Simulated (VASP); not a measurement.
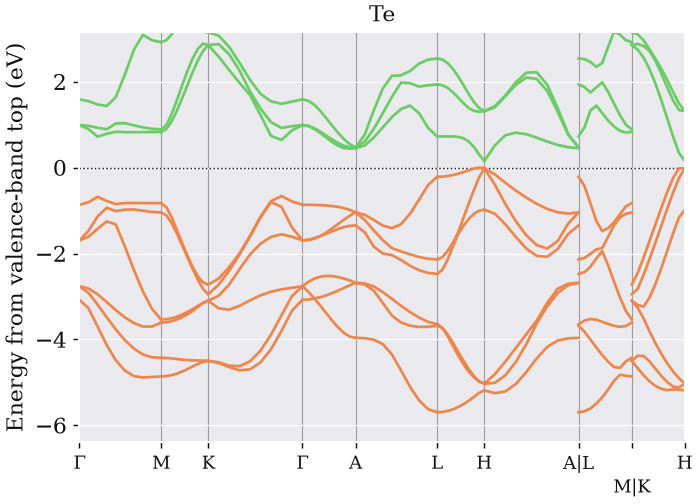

Band structure. Energies are counted from the top of the valence band.

What lattice type does the k path imply?

A hexagonal (primitive) lattice: the path Γ–M–K–Γ–A–L–H–A|L–M|K–H runs through the special points of its Brillouin zone.

This input was run:

POSCAR:
```
Te
1.0
    4.4540000000      0.0000000000      0.0000000000
   -2.2270000000      3.8572771500      0.0000000000
    0.0000000000      0.0000000000      5.9240000000
Te
3
Direct
    0.2690000000      0.0000000000      0.3333333300
    0.0000000000      0.2690000000      0.6666666700
    0.7310000000      0.7310000000      0.0000000000
```

INCAR.step1:
```
SYSTEM = Te
  ALGO = Normal
  EDIFF = 1E-7
  ENCUT = 520
  GGA = PE
  ISIF = 2
  ISMEAR = 0
  IVDW = 12
  LASPH = .True.
  LCHARG = .True.
  LREAL = .False.
  LWAVE = .False.
  NBANDS = 16
  NELM = 100
  PREC = Accurate
  SIGMA = 0.02
```

KPOINTS.step1:
```
k-points
0
Gamma
  9 9 6
  0 0 0
```

INCAR.step2:
```
SYSTEM = Te
  ALGO = Normal
  EDIFF = 1E-7
  ENCUT = 520
  GGA = PE
  ICHARG = 11
  ISIF = 2
  ISMEAR = 0
  IVDW = 12
  LASPH = .True.
  LCHARG = .False.
  LREAL = .False.
  LWAVE = .False.
  NBANDS = 16
  NELM = 100
  PREC = Accurate
  SIGMA = 0.05
```

KPOINTS.step2:
```
path GMKGALHA,LM,KH
10
line-mode
reciprocal
 0.0000000000  0.0000000000  0.0000000000  G
 0.5000000000  0.0000000000  0.0000000000  M

 0.5000000000  0.0000000000  0.0000000000  M
 0.3333333333  0.3333333333  0.0000000000  K

 0.3333333333  0.3333333333  0.0000000000  K
 0.0000000000  0.0000000000  0.0000000000  G

 0.0000000000  0.0000000000  0.0000000000  G
 0.0000000000  0.0000000000  0.5000000000  A

 0.0000000000  0.0000000000  0.5000000000  A
 0.5000000000  0.0000000000  0.5000000000  L

 0.5000000000  0.0000000000  0.5000000000  L
 0.3333333333  0.3333333333  0.5000000000  H

 0.3333333333  0.3333333333  0.5000000000  H
 0.0000000000  0.0000000000  0.5000000000  A

 0.5000000000  0.0000000000  0.5000000000  L
 0.5000000000  0.0000000000  0.0000000000  M

 0.3333333333  0.3333333333  0.0000000000  K
 0.3333333333  0.3333333333  0.5000000000  H
```

System: Te, space group P3_121, 3 atoms in the cell.

Computed with VASP: PBE with D3(BJ) dispersion, VASP PAW PBE potentials, release 64 (Te), no spin polarisation, no spin-orbit coupling, 9×9×6 k mesh, 520 eV cutoff.

Is there a gap? Give its size, its kind and where the band edges lie.

A semiconductor. The gap along this path is 0.15 eV, from the valence-band top between L and H to the conduction-band bottom at H; the smallest direct gap, at H, is only slightly larger at 0.17 eV. At H the top valence band lies only 0.01 eV lower.

How much do the top valence band and the lowest conduction band disperse along the path?

The top valence band spans 2.7 eV and the lowest conduction band 2.7 eV.

What are the direct gaps at K, Γ and L?

The direct gaps are 5.58 eV at K, 1.86 eV at Γ and 0.94 eV at L.

Spin-orbit coupling is left out, which matters for Te and can close so small a gap. LDA, GGA and most meta-GGA functionals understate gaps. The cell was derived from a database entry in an earlier step, so it needn't be the measured one.

Run time: the PBE+D3(BJ) band structure behind this (3 atoms in its input) took 4.2 min (wall time) on one MPI rank of AMD EPYC 7R43 (Zen 3). The command was `mpirun -np 1 vasp_std > vasp.out`. The host was shared with other jobs, which can slow a run.
